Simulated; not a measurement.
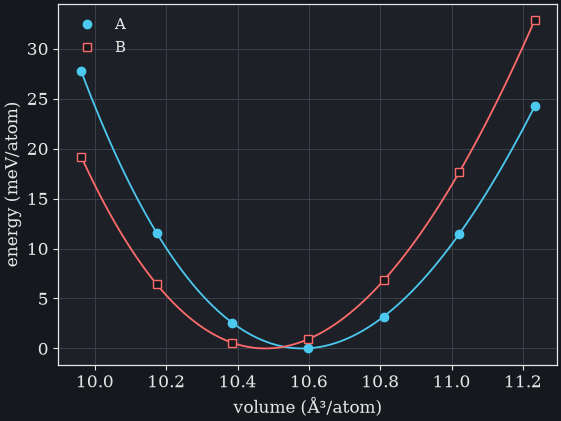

Plotted: energy against volume, with one curve for each functional, for Ni (space group Im-3m). The labels are replaced by letters. In alphabetical order the cases are: PBEsol; r2SCAN.

How it was computed, with an electronic-structure code: plane-wave DFT, collinear spins; energies at scaled volumes of the given cell, shape and fractions fixed, counted from the fit's minimum, third-order Birch-Murnaghan fit. All runs: collinear spin.

| setting | value |
| --- | --- |
| k mesh | 13×13×13 |
| occupations | Fermi–Dirac |
| smearing width | 0.05 eV |
| potentials | built-in PAW |

Q: Which letter stands for which functional?

A: A: r2SCAN; B: PBEsol.

Note: state may lie high (r2SCAN).

Cost: 16 timed runs behind this needed 8.3 s to 2.5 min of wall time each (median 20 s), on 2 threads of Intel Xeon at 2.5 GHz (Skylake/Cascade Lake). The hosts were shared, and the program was a development build.
